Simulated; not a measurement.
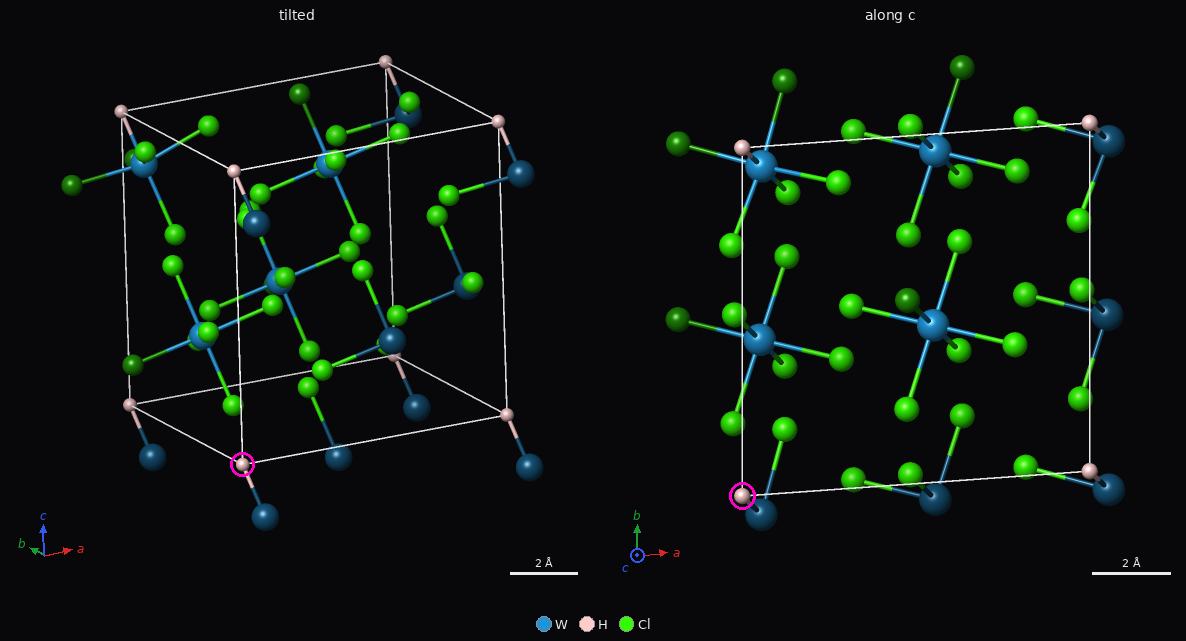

Structure drawing (ball-and-stick), viewed slightly off an axis and along the c axis. Lines trace the edges of the simulation cell. Outside the box, the atoms bonded to those within are drawn, in fainter colours.

Bonds shown: Cl–W up to 2.90 Å, H–W up to 2.17 Å (cut-off distances).

The composition is HW$_{4}$Cl$_{23}$.

Q: Give the coordination environment of Cl.

A: Each Cl has one W at about 2.3 Å.

Q: What is the environment of the ringed atom?

A: It is the only hydrogen atom in the cell, bonded to one W at about 1.7 Å.

Q: Is the bonded network molecular, chain-like, layered or three-dimensional?

A: The bonds build separate WCl6 and HWCl5 groups.

Its origin is a structure as deposited in the Crystallography Open Database, repeated into a supercell with a point defect put in. The atoms were relaxed in a fixed cell with DFT, PBE, plane-wave PAW, scalar-relativistic.

Time and hardware: the run behind this (28 atoms in its input) needed 7.8 min of wall time on one thread of Arm Neoverse V1. The host was shared, and the program was a development build.
